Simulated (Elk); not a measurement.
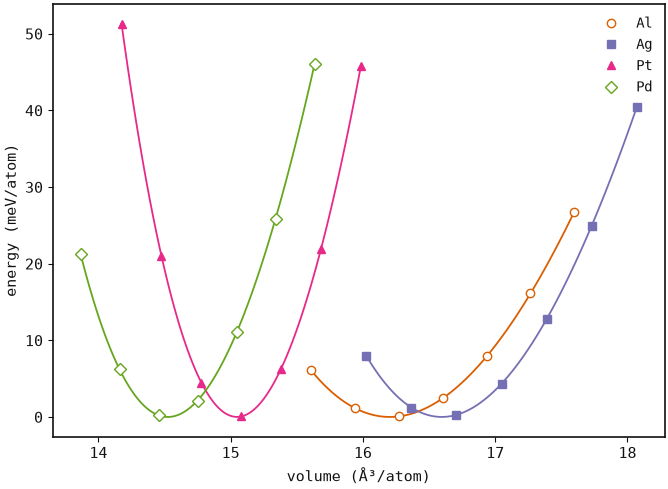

**Figure.** Energy against volume, with one curve for each element, for Ag, Al, Pd and Pt (all in space group Fm-3m (No. 225)).

Settings that differ: Al: k mesh 11×11×11; Ag: k mesh 11×11×11; Pt: k mesh 12×12×12; Pd: k mesh 12×12×12.

The fitted equilibrium volumes, smallest first, are Pd 14.525, Pt 15.048, Al 16.204, Ag 16.596 Å³/atom. The fitted bulk moduli, smallest first, are Al 83.1, Ag 120.2, Pd 205.0, Pt 286.0 GPa.

Method: all-electron LAPW DFT, no spin polarisation; energies at scaled volumes of the given cell, shape and fractions fixed, counted from the fit's minimum, third-order Birch-Murnaghan fit (Elk 11.2.3 (patched build)). Level: PBEsol.

- occupations: Fermi–Dirac
- smearing width: 0.05 eV
- potentials: APW+lo converged

Caveats: spin-orbit coupling left out, heavy elements (Pt).

Wall times: PBEsol equation of state, 82 s; PBEsol single point (3 runs), 87 s to 3.2 min each. They ran on 2 threads of Arm Neoverse V1 or Arm Neoverse V2. The times give a sense of scale, and aren't a controlled comparison. The hosts were shared, so the times are rough.
